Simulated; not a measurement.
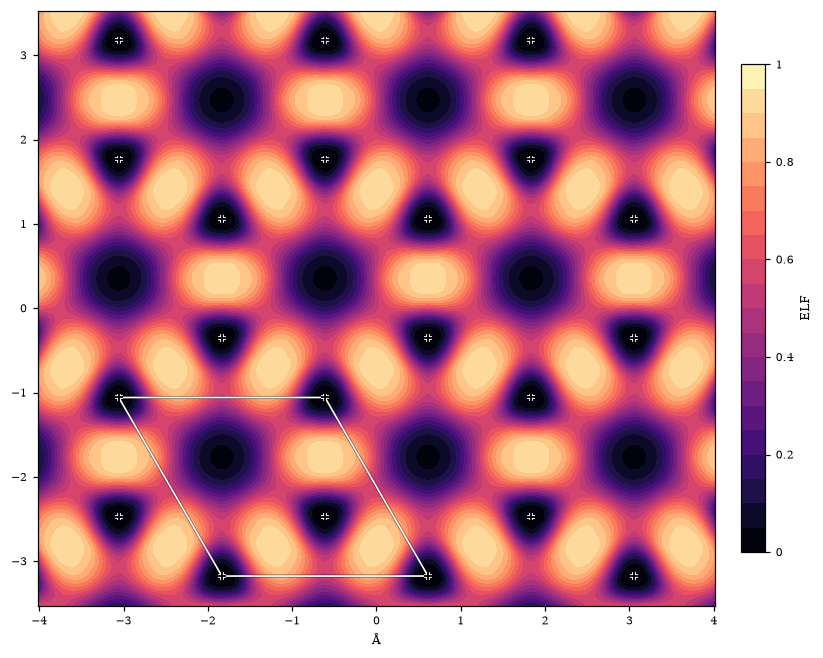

The ELF on a plane through atoms (crosses mark nuclei in the plane).

All numbers below come from DFT LDA, scalar-relativistic, plane waves, PAW.

Candidates:
A. AlCu$_{3}$, a = 3.59 Å, b = 3.59 Å, c = 3.59 Å, α = 90.00°, β = 90.00°, γ = 90.00°. Space group Pm-3m; a cell that goes back to a database of computed crystals (as listed there, or changed since), not necessarily the ambient phase; computed without spin polarisation.
B. Ta$_{2}$Si, a = 6.09 Å, b = 6.09 Å, c = 5.01 Å, α = 90.00°, β = 90.00°, γ = 90.00°. Space group I4/mcm; a cell that goes back to a database of computed crystals (as listed there, or changed since), not necessarily the ambient phase.
C. C, a = 2.45 Å, b = 2.45 Å, c = 9.92 Å, α = 90.00°, β = 90.00°, γ = 120.00°. Space group R-3m.

**Which system is this?**

Candidate C: C on the (001) plane of the conventional cell, which holds C. C–C (1.41 Å): the ELF peaks at about 0.95 between the atoms, as expected for localised, covalent bonding.

Wall-clock times: LDA single point (6 atoms), 3.8 s on 2 threads; LDA cell relaxation (2 runs, 4 to 6 atoms), 53 s to 2.9 min each on 1 to 2 threads. They ran on various AMD EPYC and Intel Xeon processors. This isn't a like-for-like benchmark. The hosts were shared, so the times are rough. The program was a development build.
